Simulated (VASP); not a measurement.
## Electronic structure of Br in real space

```cif
data_structure
_symmetry_space_group_name_H-M 'P 1'
_symmetry_Int_Tables_number 1
_cell_length_a 6.5020
_cell_length_b 6.5020
_cell_length_c 7.9633
_cell_angle_alpha 90.000
_cell_angle_beta 90.000
_cell_angle_gamma 120.000
_cell_volume 291.56
loop_
_atom_site_label
_atom_site_type_symbol
_atom_site_fract_x
_atom_site_fract_y
_atom_site_fract_z
_atom_site_occupancy
Br1 Br 0.33382 0.16369 0.16608 1
Br2 Br 0.00048 0.49703 0.49941 1
Br3 Br 0.66715 0.83036 0.83275 1
Br4 Br 0.83500 0.16750 0.16739 1
Br5 Br 0.50166 0.50084 0.50072 1
Br6 Br 0.16833 0.83417 0.83406 1
Br7 Br 0.83115 0.66579 0.16657 1
Br8 Br 0.49781 0.99912 0.49990 1
Br9 Br 0.16448 0.33245 0.83324 1
```

Space group C2 (the symbol depends on the tolerance); a cell that goes back to a database of computed crystals (as listed there, or changed since), not necessarily the ambient phase; computed pressure about −5 GPa in this cell.

These are results of VASP 6.6.1, Kohn-Sham DFT of a periodic cell, LDA, VASP PAW LDA potentials, recommended, not measurements.

Core electrons are frozen (PAW), and the valence fields are smoothed inside the atomic spheres.

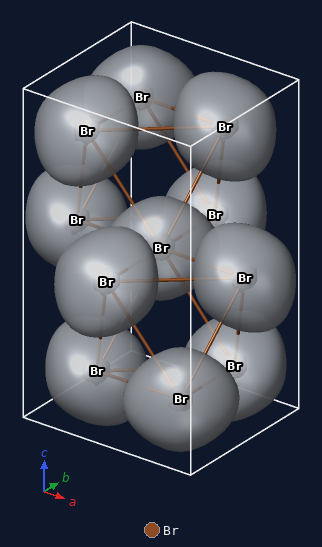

Figure 1. Isosurface of the ELF at 0.65 (grey), seen slightly off an axis. Core shells and regions of very low density are left out. Sticks mark near contacts.

Identify the bonds, lone pairs and shells in this picture.

The ELF exceeds this value in nine regions wrapped around Br (the valence shell of each), counted in one cell of 9 atoms. Regions shared between cells count once. Profiles from the grid: Br–Br (3.23 Å): the ELF is about 0.15 at the midpoint: no shared electron pair shows on this line. Br–Br (3.27 Å): the ELF is about 0.15 at the midpoint: no shared electron pair shows on this line.

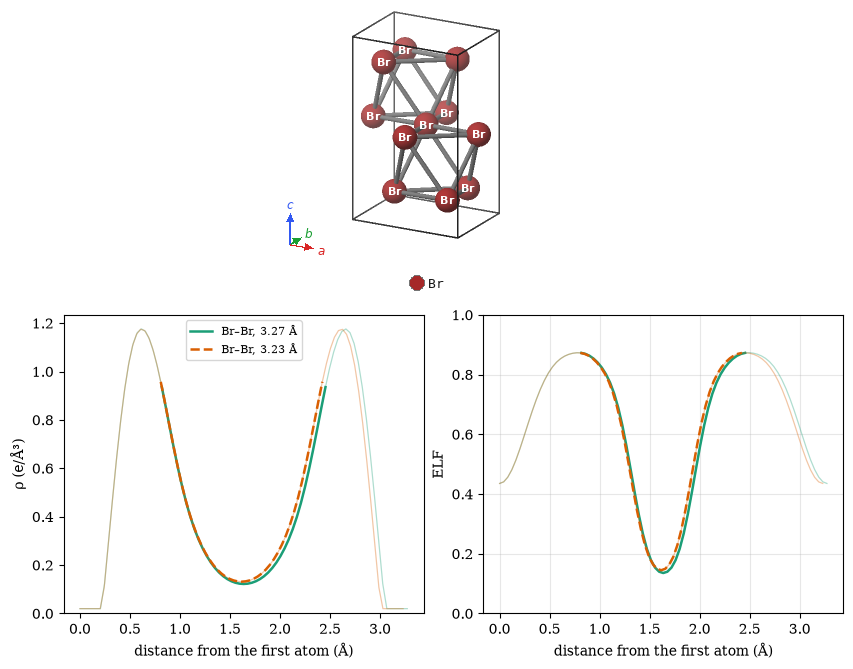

Figure 2. Valence pseudo-density and electron localisation function along straight lines between neighbouring atoms. Thin, pale parts lie inside the atomic spheres. The structure is drawn too.

Compare the contacts.

Br–Br (3.27 Å): ρ is about 0.12 e/Å³ halfway; the ELF is about 0.15 at the midpoint: no shared electron pair shows on this line.
Br–Br (3.23 Å): ρ at the midpoint is about 0.13 e/Å³; the ELF is about 0.15 at the midpoint (no shared electron pair shows on this line).

Run time: the LDA single point behind this (3 atoms in its input) took 14 s of wall time on one MPI rank of Intel Xeon Platinum 8259CL (Skylake/Cascade Lake). Launch command: `mpirun -np 1 vasp_std > vasp.out`. The host was shared with other jobs.
